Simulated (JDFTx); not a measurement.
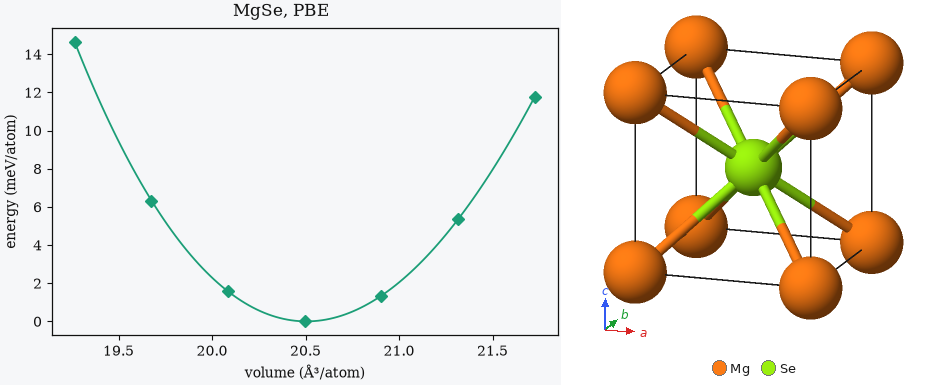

The plot gives the computed energy against volume for MgSe, space group Pm-3m (No. 221) (cell built by us, not taken from a database). The conventional cell is drawn beside the plot.

The given structure:
```cif
data_structure
_symmetry_space_group_name_H-M 'P 1'
_symmetry_Int_Tables_number 1
_cell_length_a 3.4480
_cell_length_b 3.4480
_cell_length_c 3.4480
_cell_angle_alpha 90.000
_cell_angle_beta 90.000
_cell_angle_gamma 90.000
_cell_volume 40.99
loop_
_atom_site_label
_atom_site_type_symbol
_atom_site_fract_x
_atom_site_fract_y
_atom_site_fract_z
_atom_site_occupancy
Mg1 Mg 0.00000 0.00000 0.00000 1
Se1 Se 0.50000 0.50000 0.50000 1
```

Computed with JDFTx 1.7.0 (patched build): plane-wave DFT, no spin polarisation; energies at scaled volumes of the given cell, shape and fractions fixed, counted from the fit's minimum, third-order Birch-Murnaghan fit. Level: PBE.

k mesh 8×8×8; occupations Fermi–Dirac; smearing width 0.05 eV; potentials PseudoDojo SR PBE 0.5 standard; wave cutoff 1170 eV; density cutoff 9361 eV.

This calculation gives: equilibrium volume 20.50 Å³/atom and bulk modulus 56.8 GPa.

Now Se is replaced by Sc on all its sites, which gives MgSc in the same structure. The second calculation uses wave cutoff 1142.878 eV and k mesh 7×7×7. How do these quantities change?

The equilibrium volume rises from 20.50 to 23.27 Å³/atom (+14 %) and the bulk modulus falls from 56.8 to 49.4 GPa (−13 %).

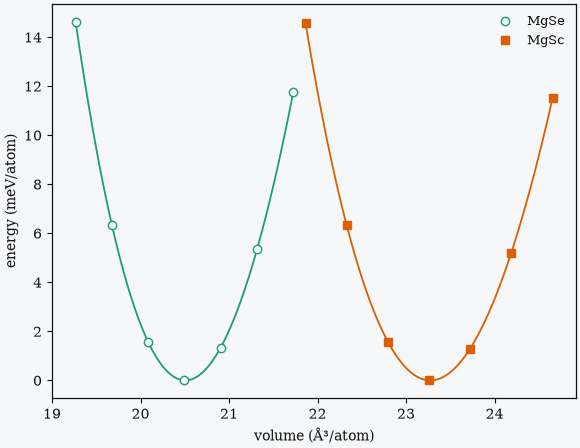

The two results together.

V0 and the bulk modulus come from third-order Birch–Murnaghan fits.
